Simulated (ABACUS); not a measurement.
# Run report: Te, band-structure run

- system: Te (P3₁21, 3 atoms in the cell)
- method: Kohn-Sham DFT of a periodic cell, TPSS, SG15 ONCV 1.2 PBE, no spin polarisation (ABACUS 3.10.1)

The structure derives from an entry of the Crystallography Open Database. It belongs to a series of runs on one base structure; here: bands on the converged density.

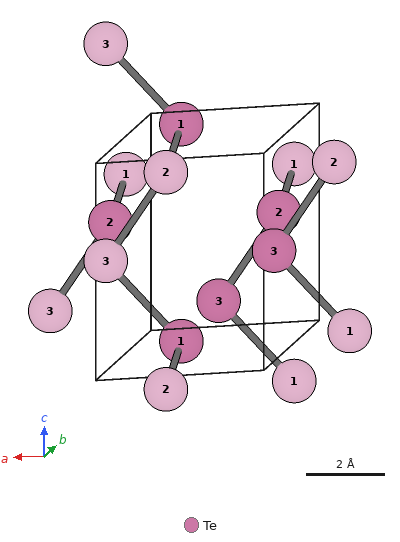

Figure 1. The structure (ball-and-stick view of the cell of the calculation, seen at an oblique angle; neighbours outside the cell are drawn fainter; atoms are numbered from 1 in the order of the input).

**The input**
```
INPUT_PARAMETERS
suffix              Te
calculation         nscf
basis_type          pw
pseudo_dir          ./
symmetry            -1
dft_functional      MGGA_X_TPSS+MGGA_C_TPSS
ecutwfc             96.0
pseudo_rcut         10
nspin               1
nbands              35
ks_solver           dav
smearing_method     fd
smearing_sigma      0.00367493
scf_thr             1e-08
scf_nmax            100
mixing_type         broyden
mixing_beta         0.7
mixing_tau          1
init_chg            file
pw_diag_thr         1e-07
out_band            1
kpar                4
```

**File STRU**
```
ATOMIC_SPECIES
Te 127.6000 Te_ONCV_PBE-1.2.upf

LATTICE_CONSTANT
1.8897261246

LATTICE_VECTORS
4.4540000000 0.0000000000 0.0000000000
-2.2270000000 3.8572771485 0.0000000000
0.0000000000 0.0000000000 5.9240000000

ATOMIC_POSITIONS
Cartesian

Te
0.0
3
1.6279370000 2.8196695956 0.0000000000 1 1 1
-0.5990630000 1.0376075529 3.9493333335 1 1 1
1.1981260000 0.0000000000 1.9746666665 1 1 1
```

**File KPT**
```
K_POINTS
12
Line
0.00000000 0.00000000 0.00000000 10 // G
0.50000000 0.00000000 0.00000000 10 // M
0.33333333 0.33333333 0.00000000 10 // K
0.00000000 0.00000000 0.00000000 10 // G
0.00000000 0.00000000 0.50000000 10 // A
0.50000000 0.00000000 0.50000000 10 // L
0.33333333 0.33333333 0.50000000 10 // H
0.00000000 0.00000000 0.50000000 1 // A
0.50000000 0.00000000 0.50000000 10 // L
0.50000000 0.00000000 0.00000000 1 // M
0.33333333 0.33333333 0.00000000 10 // K
0.33333333 0.33333333 0.50000000 1 // H
```

Command:
```bash
OMP_NUM_THREADS=1 mpirun -np 4 abacus > log
```

**Log**
```
ABACUS v3.10.1

               Atomic-orbital Based Ab-initio Computation at UStc

 ------------------------------------------------------------------------------------

 READING GENERAL INFORMATION
                           global_out_dir = OUT.Te/
                           global_in_card = INPUT
                               pseudo_dir = ./
                              orbital_dir =
                                    DSIZE = 4
                                    GSIZE = 1

 READING UNITCELL INFORMATION
                                    ntype = 1
                  lattice constant (Bohr) = 1.88973
              lattice constant (Angstrom) = 1

 READING ATOM TYPE 1
                               atom label = Te
                      L=0, number of zeta = 1
                      L=1, number of zeta = 1
                      L=2, number of zeta = 1
             number of atom for this type = 3

                        TOTAL ATOM NUMBER = 3
CARTESIAN COORDINATES ( UNIT =       1.889726124600 Bohr ).
    atom                   x                   y                   z     mag                  vx                  vy                  vz
tauc_Te1            1.6279370000        2.8196695956        0.0000000000  0.0000        0.0000000000        0.0000000000        0.0000000000
tauc_Te2            3.8549370000        1.0376075529        3.9493333335  0.0000        0.0000000000        0.0000000000        0.0000000000
tauc_Te3            1.1981260000        0.0000000000        1.9746666665  0.0000        0.0000000000        0.0000000000        0.0000000000

                          Volume (Bohr^3) = 686.82
                             Volume (A^3) = 101.776

 Lattice vectors: (Cartesian coordinate: in unit of a_0)
               +4.454                  +0                  +0
               -2.227            +3.85728                  +0
                   +0                  +0              +5.924
 Reciprocal vectors: (Cartesian coordinate: in unit of 2 pi/a_0)
            +0.224517           +0.129625                  -0
                   -0            +0.25925                  -0
                   +0                  -0           +0.168805
 The esolver type has been set to : ksdft_pw

                PAO radial cut off (Bohr) = 10

 Read in pseudopotential file is Te_ONCV_PBE-1.2.upf
                     pseudopotential type = NC
          exchange-correlation functional = PBE
                 nonlocal core correction = 0
                        valence electrons = 16
                                     lmax = 2
                           number of zeta = 0
                     number of projectors = 6
                           L of projector = 0
                           L of projector = 0
                           L of projector = 1
                           L of projector = 1
                           L of projector = 2
                           L of projector = 2
 XC functional updated to : MGGA_X_TPSS+MGGA_C_TPSS
          exchange-correlation functional = MGGA_X_TPSS+MGGA_C_TPSS
     initial pseudo atomic orbital number = 0

 SETUP THE ELECTRONS NUMBER
            electron number of element Te = 16
      total electron number of element Te = 48
            AUTOSET number of electrons:  = 48
                           occupied bands = 24
                                   NBANDS = 35
                                   NLOCAL = 27

%%%%%%%%%%%%%%%%%%%%%%%%%%%%%%%%%%%%%%%%%%%%%%%%%%%%%%%%%%%%%%%%%%%%%%%%%%%%%%%%%%%%%%%%%%%%%%%%%%%%%%%%%%
 Warning: the number of valence electrons in pseudopotential > 6 for Te: [Kr] 4d10 5s2 5p4
 Pseudopotentials with additional electrons can yield (more) accurate outcomes, but may be less efficient.
 If you're confident that your chosen pseudopotential is appropriate, you can safely ignore this warning.
%%%%%%%%%%%%%%%%%%%%%%%%%%%%%%%%%%%%%%%%%%%%%%%%%%%%%%%%%%%%%%%%%%%%%%%%%%%%%%%%%%%%%%%%%%%%%%%%%%%%%%%%%%

 SETUP THE PLANE WAVE BASIS
 energy cutoff for charge/potential (unit:Ry) = 384
            fft grid for charge/potential = [ 54, 54, 72 ]
                        fft grid division = [ 1, 1, 1 ]
        big fft grid for charge/potential = [ 54, 54, 72 ]
                                     nbxx = 209952
                                     nrxx = 209952

 SETUP PLANE WAVES FOR CHARGE/POTENTIAL
                    number of plane waves = 87303
                         number of sticks = 1891

 PARALLEL PW FOR CHARGE/POTENTIAL
     PROC   COLUMNS(POT)             PW
        1           1891          87303
 --------------- sum -------------------
        1           1891          87303
                            number of |g| = 3770
                                  max |g| = 34.7328
                                  min |g| = 0

----------- Double Check Mixing Parameters Begin ------------
mixing_type: broyden
mixing_beta: 0.7
mixing_gg0: 1
mixing_gg0_min: 0.1
mixing_ndim: 8
----------- Double Check Mixing Parameters End ------------

 SETUP K-POINTS
                                    nspin = 1
                                   nkstot = 93
K-POINTS DIRECT COORDINATES
 KPOINTS    DIRECT_X    DIRECT_Y    DIRECT_Z  WEIGHT
       1  0.00000000  0.00000000  0.00000000  1.0000
       2  0.05000000  0.00000000  0.00000000  1.0000
       3  0.10000000  0.00000000  0.00000000  1.0000
       4  0.15000000  0.00000000  0.00000000  1.0000
       5  0.20000000  0.00000000  0.00000000  1.0000
       6  0.25000000  0.00000000  0.00000000  1.0000
       7  0.30000000  0.00000000  0.00000000  1.0000
       8  0.35000000  0.00000000  0.00000000  1.0000
       9  0.40000000  0.00000000  0.00000000  1.0000
      10  0.45000000  0.00000000  0.00000000  1.0000
      11  0.50000000  0.00000000  0.00000000  1.0000
      12  0.48333333  0.03333333  0.00000000  1.0000
      13  0.46666667  0.06666667  0.00000000  1.0000
      14  0.45000000  0.10000000  0.00000000  1.0000
      15  0.43333333  0.13333333  0.00000000  1.0000
      16  0.41666666  0.16666666  0.00000000  1.0000
      17  0.40000000  0.20000000  0.00000000  1.0000
      18  0.38333333  0.23333333  0.00000000  1.0000
      19  0.36666666  0.26666666  0.00000000  1.0000
      20  0.35000000  0.30000000  0.00000000  1.0000
      21  0.33333333  0.33333333  0.00000000  1.0000
      22  0.30000000  0.30000000  0.00000000  1.0000
      23  0.26666666  0.26666666  0.00000000  1.0000
      24  0.23333333  0.23333333  0.00000000  1.0000
      25  0.20000000  0.20000000  0.00000000  1.0000
      26  0.16666666  0.16666666  0.00000000  1.0000
      27  0.13333333  0.13333333  0.00000000  1.0000
      28  0.10000000  0.10000000  0.00000000  1.0000
      29  0.06666667  0.06666667  0.00000000  1.0000
      30  0.03333333  0.03333333  0.00000000  1.0000
[... 63 further k points ...]

           k-point number in this process = 24
       minimum distributed K point number = 23

[... K-POINTS CARTESIAN COORDINATES: 24 rows ...]

[... K-POINTS DIRECT COORDINATES: 24 rows ...]

 SETUP PLANE WAVES FOR WAVE FUNCTIONS
     energy cutoff for wavefunc (unit:Ry) = 96
              fft grid for wave functions = [ 54, 54, 72 ]
                    number of plane waves = 12607
                         number of sticks = 511

 PARALLEL PW FOR WAVE FUNCTIONS
     PROC   COLUMNS(POT)             PW
        1            511          12607
 --------------- sum -------------------
        1            511          12607

 SETUP NONLOCAL PSEUDOPOTENTIALS IN PLANE WAVE BASIS
 Te non-local projectors:
 projector 1 L=0
 projector 2 L=0
 projector 3 L=1
 projector 4 L=1
 projector 5 L=2
 projector 6 L=2
      TOTAL NUMBER OF NONLOCAL PROJECTORS = 54

 Init Non-Local PseudoPotential table :
 Init Non-Local-Pseudopotential done.

                                     npwx = 10970

 -------------------------------------------
 NONSELF-CONSISTENT
 -------------------------------------------
                                 init_chg = file
 try to read charge from file
 Read in the charge density: OUT.Te//Te-CHARGE-DENSITY.restart
 try to read kinetic energy density from file
 Read in the kinetic energy density: OUT.Te//Te-TAU-DENSITY.restart

 PW ALGORITHM --------------- ION=   1  ELEC=   1--------------------------------

 k(1/93) Iter steps (avg)=16 threshold=1e-07

 k(2/93) Iter steps (avg)=18 threshold=1e-07

 k(3/93) Iter steps (avg)=18 threshold=1e-07
 k(4/93) Iter steps (avg)=19 threshold=1e-07
 k(5/93) Iter steps (avg)=18 threshold=1e-07
 k(6/93) Iter steps (avg)=16 threshold=1e-07

 k(7/93) Iter steps (avg)=16 threshold=1e-07

 k(8/93) Iter steps (avg)=17 threshold=1e-07
 k(9/93) Iter steps (avg)=20 threshold=1e-07

 k(10/93) Iter steps (avg)=19 threshold=1e-07

 k(11/93) Iter steps (avg)=20 threshold=1e-07

 k(12/93) Iter steps (avg)=20 threshold=1e-07
 k(13/93) Iter steps (avg)=20 threshold=1e-07
 k(14/93) Iter steps (avg)=21 threshold=1e-07
 k(15/93) Iter steps (avg)=20 threshold=1e-07
 k(16/93) Iter steps (avg)=19 threshold=1e-07
 k(17/93) Iter steps (avg)=19 threshold=1e-07
 k(18/93) Iter steps (avg)=18 threshold=1e-07
 k(19/93) Iter steps (avg)=17 threshold=1e-07
 k(20/93) Iter steps (avg)=18 threshold=1e-07
 k(21/93) Iter steps (avg)=18 threshold=1e-07
 k(22/93) Iter steps (avg)=17 threshold=1e-07
 k(23/93) Iter steps (avg)=18 threshold=1e-07
 k(24/93) Iter steps (avg)=17 threshold=1e-07
[... levels at 24 k points of this process ...]

 Density error is 0.00000000000
                          Error Threshold = 1.00000000000e-07
----------------------------------------------------------
     Energy           Rydberg                 eV
----------------------------------------------------------
 E_KohnSham     -523.5729849003      -7123.5759135119
 E_KS(sigma->0) -523.5728765183      -7123.5744388994
 E_Harris       -523.5729849003      -7123.5759135119
 E_band         -55.2496421665       -751.7099459260
 E_one_elec     -248.7735937891      -3384.7383874687
 E_Hartree      132.7434876520       1806.0678044597
 E_xc           -54.7275513114       -744.6065354220
 E_Ewald        -352.8151106879      -4800.2958458557
 E_entropy(-TS) -0.0002167640        -0.0029492251
 E_descf        0.0000000000         0.0000000000
 E_exx          0.0000000000         0.0000000000
 E_Fermi        0.7159716567         9.7412941376
----------------------------------------------------------

 charge density convergence is achieved
 final etot is -7123.5759135 eV
 EFERMI = 9.7412941376 eV

 STATE ENERGY(eV) AND OCCUPATIONS    NSPIN == 1
 1/24 kpoint (Cartesian) = 0.0000 0.0000 0.0000 (10889 pws)
       1       -27.5957      0.0215054
       2       -27.5957      0.0215054
       3       -27.5480      0.0215054
       4       -27.5447      0.0215054
       5       -27.5447      0.0215054
       6       -27.4700      0.0215054
       7       -27.3804      0.0215054
       8       -27.3776      0.0215054
       9       -27.3776      0.0215054
      10       -27.3404      0.0215054
      11       -27.3382      0.0215054
      12       -27.3382      0.0215054
      13       -27.3092      0.0215054
      14       -27.2849      0.0215054
      15       -27.2849      0.0215054
      16       -4.16518      0.0215054
      17      -0.824517      0.0215054
      18      -0.824517      0.0215054
      19        6.54966      0.0215054
      20        6.85945      0.0215054
      21        6.85945      0.0215054
      22        7.90276      0.0215054
      23        7.90276      0.0215054
      24        8.73663      0.0215054
      25        10.6503    2.73668e-10
      26        10.6503    2.73668e-10
      27        11.2615    1.34320e-15
      28        14.7221    1.17407e-45
      29        14.7221    1.17407e-45
      30        15.6843    5.15176e-54
      31        16.1874    2.19759e-58
      32        16.1874    2.19759e-58
      33        16.3934    3.57042e-60
      34        16.4206    2.07493e-60
      35        17.4065    5.66688e-69

 2/24 kpoint (Cartesian) = 0.011226 0.0064813 0.0000 (10893 pws)
       1       -27.5956      0.0215054
       2       -27.5956      0.0215054
       3       -27.5480      0.0215054
       4       -27.5446      0.0215054
       5       -27.5446      0.0215054
       6       -27.4701      0.0215054
       7       -27.3806      0.0215054
       8       -27.3775      0.0215054
       9       -27.3774      0.0215054
      10       -27.3405      0.0215054
      11       -27.3382      0.0215054
      12       -27.3380      0.0215054
      13       -27.3098      0.0215054
      14       -27.2849      0.0215054
      15       -27.2844      0.0215054
      16       -4.14779      0.0215054
      17      -0.828878      0.0215054
      18      -0.819717      0.0215054
      19        6.37838      0.0215054
      20        6.72678      0.0215054
      21        6.81721      0.0215054
      22        7.97628      0.0215054
      23        8.09636      0.0215054
      24        8.78706      0.0215054
      25        10.5721    1.30786e-09
      26        10.6357    3.66587e-10
      27        11.2274    2.65948e-15
      28        14.6823    2.60325e-45
      29        14.7011    1.78600e-45
      30        15.7673    9.79968e-55
      31        16.1620    3.65269e-58
      32        16.1924    1.99137e-58
      33        16.4054    2.81084e-60
      34        16.5195    2.86921e-61
      35        17.5869    1.53607e-70

 3/24 kpoint (Cartesian) = 0.022452 0.012963 0.0000 (10901 pws)
       1       -27.5955      0.0215054
       2       -27.5952      0.0215054
       3       -27.5481      0.0215054
       4       -27.5446      0.0215054
       5       -27.5444      0.0215054
       6       -27.4702      0.0215054
       7       -27.3810      0.0215054
       8       -27.3774      0.0215054
       9       -27.3771      0.0215054
      10       -27.3407      0.0215054
      11       -27.3383      0.0215054
      12       -27.3377      0.0215054
      13       -27.3113      0.0215054
      14       -27.2849      0.0215054
      15       -27.2833      0.0215054
      16       -4.09604      0.0215054
      17      -0.843986      0.0215054
      18      -0.805501      0.0215054
      19        5.99954      0.0215054
      20        6.48303      0.0215054
      21        6.70018      0.0215054
      22        8.13946      0.0215054
      23        8.41256      0.0215054
      24        8.90400      0.0215054
      25        10.4071    3.54080e-08
      26        10.5990    7.62693e-10
      27        11.1601    1.02093e-14
      28        14.5031    9.36773e-44
      29        14.6720    3.19555e-45
      30        15.9040    6.36795e-56
      31        16.2128    1.32316e-58
      32        16.2796    3.48042e-59
      33        16.5724    9.96776e-62
      34        16.8350    5.21207e-64
      35        17.9867    5.17276e-74

 4/24 kpoint (Cartesian) = 0.033678 0.019444 0.0000 (10885 pws)
       1       -27.5953      0.0215054
       2       -27.5946      0.0215054
       3       -27.5481      0.0215054
       4       -27.5445      0.0215054
       5       -27.5442      0.0215054
       6       -27.4704      0.0215054
       7       -27.3815      0.0215054
       8       -27.3772      0.0215054
       9       -27.3766      0.0215054
      10       -27.3410      0.0215054
      11       -27.3385      0.0215054
      12       -27.3373      0.0215054
      13       -27.3135      0.0215054
      14       -27.2849      0.0215054
      15       -27.2817      0.0215054
      16       -4.01126      0.0215054
      17      -0.875383      0.0215054
      18      -0.782541      0.0215054
      19        5.59513      0.0215054
      20        6.21638      0.0215054
      21        6.53952      0.0215054
      22        8.30749      0.0215054
      23        8.62606      0.0215054
      24        8.89746      0.0215054
      25        10.3927    4.73049e-08
      26        10.5598    1.67037e-09
      27        11.1123    2.65403e-14
      28        14.1866    5.26282e-41
      29        14.6936    2.07493e-45
      30        15.9664    1.82640e-56
      31        16.3985    3.22908e-60
      32        16.6235    3.58117e-62
      33        16.9677    3.67270e-65
      34        17.2793    7.21241e-68
      35        18.4091    1.11009e-77

 5/24 kpoint (Cartesian) = 0.044903 0.025925 0.0000 (10899 pws)
       1       -27.5950      0.0215054
       2       -27.5940      0.0215054
       3       -27.5482      0.0215054
       4       -27.5444      0.0215054
       5       -27.5439      0.0215054
       6       -27.4707      0.0215054
       7       -27.3821      0.0215054
       8       -27.3770      0.0215054
       9       -27.3762      0.0215054
      10       -27.3414      0.0215054
      11       -27.3387      0.0215054
      12       -27.3368      0.0215054
      13       -27.3159      0.0215054
      14       -27.2849      0.0215054
      15       -27.2800      0.0215054
      16       -3.89592      0.0215054
      17      -0.930461      0.0215054
      18      -0.752247      0.0215054
      19        5.24247      0.0215054
      20        5.95371      0.0215054
      21        6.36576      0.0215054
      22        8.38385      0.0215054
      23        8.64822      0.0215054
      24        8.73438      0.0215054
      25        10.5048    5.02556e-09
      26        10.6249    4.54251e-10
      27        11.1826    6.50920e-15
      28        13.8224    7.66257e-38
      29        14.8098    2.03302e-46
      30        16.0843    1.73039e-57
      31        16.7240    4.80218e-63
      32        17.0471    7.50147e-66
      33        17.5194    5.93036e-70
      34        17.8192    1.47494e-72
      35        18.8128    3.45594e-81

 6/24 kpoint (Cartesian) = 0.056129 0.032406 0.0000 (10897 pws)
       1       -27.5946      0.0215054
       2       -27.5932      0.0215054
       3       -27.5482      0.0215054
       4       -27.5442      0.0215054
       5       -27.5435      0.0215054
       6       -27.4710      0.0215054
       7       -27.3826      0.0215054
       8       -27.3768      0.0215054
       9       -27.3757      0.0215054
      10       -27.3416      0.0215054
      11       -27.3390      0.0215054
      12       -27.3364      0.0215054
      13       -27.3183      0.0215054
      14       -27.2849      0.0215054
      15       -27.2784      0.0215054
      16       -3.75412      0.0215054
      17       -1.01559      0.0215054
      18      -0.716940      0.0215054
      19        4.97311      0.0215054
      20        5.71203      0.0215054
      21        6.20014      0.0215054
      22        8.04166      0.0215054
      23        8.60857      0.0215054
      24        8.77588      0.0215054
      25        10.4949    6.12650e-09
      26        10.7067    8.85991e-11
      27        11.5454    4.59636e-18
      28        13.4730    8.30483e-35
      29        15.0429    1.91980e-48
      30        16.3154    1.69995e-59
      31        17.1278    1.49243e-66
      32        17.5093    7.24873e-70
      33        18.1437    2.23998e-75
      34        18.4325    6.94766e-78
      35        19.2263    8.85377e-85

[... levels at 18 further k points ...]

 --------------------------------------------
 !FINAL_ETOT_IS -7123.575913511910 eV
 --------------------------------------------

 Output bands in file: OUT.Te/BANDS_1.dat
```

**Summary**

| quantity | value |
| --- | --- |
| outcome | converged |
| space group (tolerance 0.01 Å) | P3₁21 (152) |
| electrons treated | 48 |
| Fermi energy of the self-consistent step | 9.786 eV |
| gap on the band path | 0.22 eV |
| hardware | 4 threads of Intel Xeon (Sapphire Rapids), 16 GiB of memory available, shared host |
| wall time | 3.9 min (CPU time 15 min) |
| peak memory | 1.3 GiB |
